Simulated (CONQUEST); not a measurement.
## A series of single points on Sc

System: Sc (I4/mmm, 2 atoms in the cell).
Method: Kohn-Sham DFT of a periodic cell, PBE, PseudoDojo NC PBE, no spin polarisation (CONQUEST 1.3).

The 7 runs differ only in the geometry, by an even scaling of the cell at fixed fractional positions. The structure derives from a Materials Project entry.

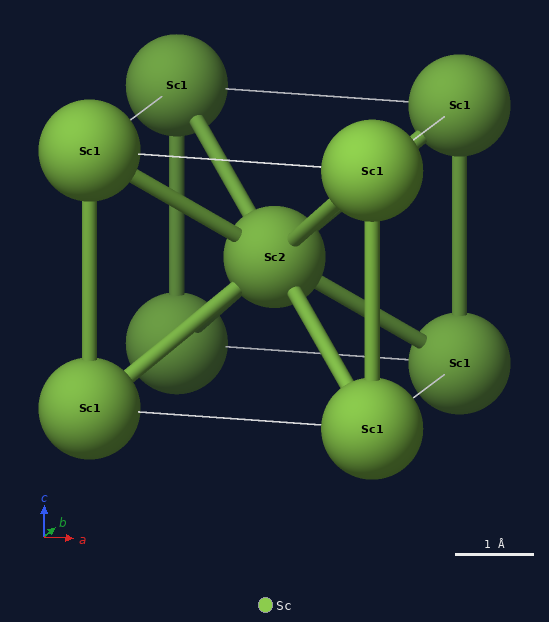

Figure 1. The structure of run 4 (ball-and-stick view of the cell of the calculation, set on other vectors, seen slightly off an axis; atoms are numbered from 1 in the order of the input).

## Input of run 4
```
IO.Title Sc
IO.Coordinates coords.dat
IO.FractionalAtomicCoords T
IO.Iprint 2
IO.Iprint_init 1
General.NumberOfSpecies 1
General.PseudopotentialType hamann
AtomMove.TypeOfRun static
AtomMove.FullStress T
Grid.PointsAlongX 36
Grid.PointsAlongY 40
Grid.PointsAlongZ 40
DM.SolutionMethod diagon
Diag.MPMesh T
Diag.GammaCentred T
Diag.MPMeshX 8
Diag.MPMeshY 7
Diag.MPMeshZ 7
Diag.kT 0.00183747
minE.SCTolerance 1e-6
SC.MaxIters 100
IO.AtomChargeOutput T
%block ChemicalSpeciesLabel
1 44.960 Sc
%endblock
```

Command:
```bash
Conquest
```

Lattice vectors (Å) and fractional positions of run 4:
```
   3.435206    0.000000    0.000000
   0.000000    3.834411    0.000000
   0.000000    0.000000    3.834411
Sc  0.000000  0.000000  0.000000
Sc  0.500000  0.500000  0.500000
```

Run 2 has the same physical settings and fractional positions; its lattice vectors (Å) are:
```
   3.388779    0.000000    0.000000
   0.000000    3.782588    0.000000
   0.000000    0.000000    3.782588
```

## Results, with one run withheld

```tsv
run	volume per atom (Å³)	free energy per atom, from the lowest run given (meV)	pressure (GPa)
1	23.738	11.93	3.32
2	24.243	?	?
3	24.748	1.53	0.54
4	25.253	0.00	0.00
5	25.758	2.40	−1.47
6	26.264	9.13	−2.81
7	26.769	18.16	−2.54
```

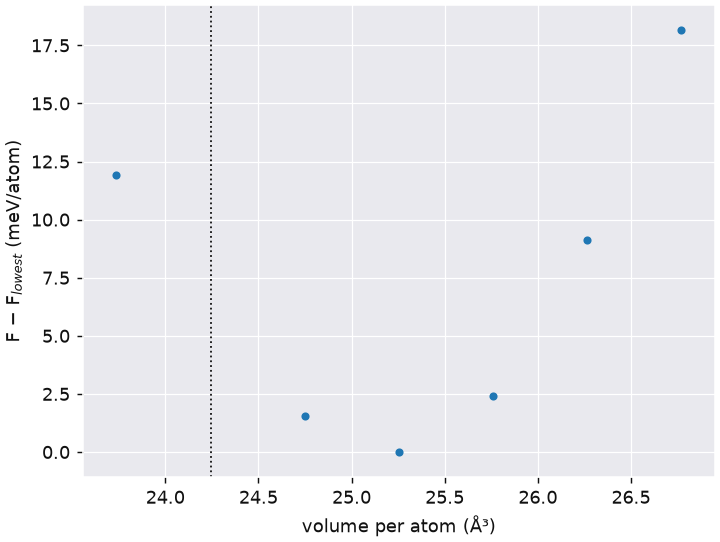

Figure 2. Free energy per atom of the runs given; the dotted line marks run 2.

Estimate the energy of run 2 from the others.

A cubic polynomial in V^(−2/3) (the Birch–Murnaghan form), fitted to the 6 runs given, misses them by at most 0.48 meV per atom. With x = V^(−2/3) − 0.11576 Å⁻², it reads F = 0.58454 − 1034.7 x + 7.3943e+05 x² − 2.6527e+07 x³ (meV per atom). At run 2 it gives 5.28 meV per atom, and the run itself gives 4.43. The slope of the fit gives a pressure −dF/dV of 1.72 GPa there, and the run prints 1.52 GPa. The two needn't agree exactly: the fit is approximate, and the printed stress carries an error of its own. The fit has its minimum at 25.152 Å³ per atom, where V d²F/dV² gives 52.4 GPa. Cell shape and fractional positions are held, so this is the stiffness under even scaling; the relaxed bulk modulus wasn't computed.

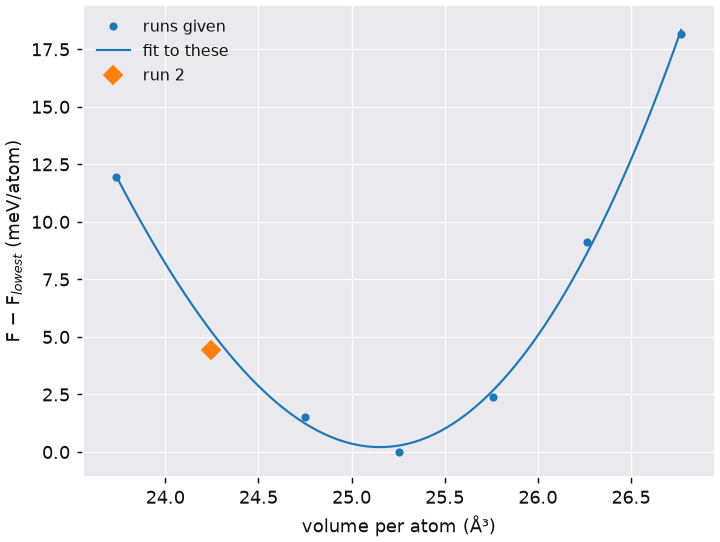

Figure 3. The fit and the withheld run.

## Some lines of the output (run 2)
```
[...]
          DFT Total Energy                 :       -96.755857811095311 Ha
          Free Energy (E-TS)               :       -96.764462349097855 Ha
          DFT Total Energy                 :       -96.762964049590835 Ha
          Free Energy (E-TS)               :       -96.764512642771848 Ha
          DFT Total Energy                 :       -96.762970649752262 Ha
          Free Energy (E-TS)               :       -96.764530270671983 Ha
          DFT Total Energy                 :       -96.762973326033404 Ha
          Free Energy (E-TS)               :       -96.764530684696055 Ha
          DFT Total Energy                 :       -96.762974289289929 Ha
          Free Energy (E-TS)               :       -96.764530372300030 Ha
          DFT Total Energy                 :       -96.762973801747677 Ha
      | Free Energy as E-TS      =       -96.764530372300030 Ha
      |* DFT total energy        =       -96.762973801747677 Ha
    force: Average pressure:      1.51781716 GPa
```

Notes: With a small basis of atomic orbitals these values can differ much from converged plane-wave results.

Timing: 7 timed runs behind this (PBE equation of state) needed 38 to 43 s of wall time each (median 41 s), on one thread of Intel Xeon 6975P-C (Granite Rapids). The hosts were shared with other jobs, which can slow a run.
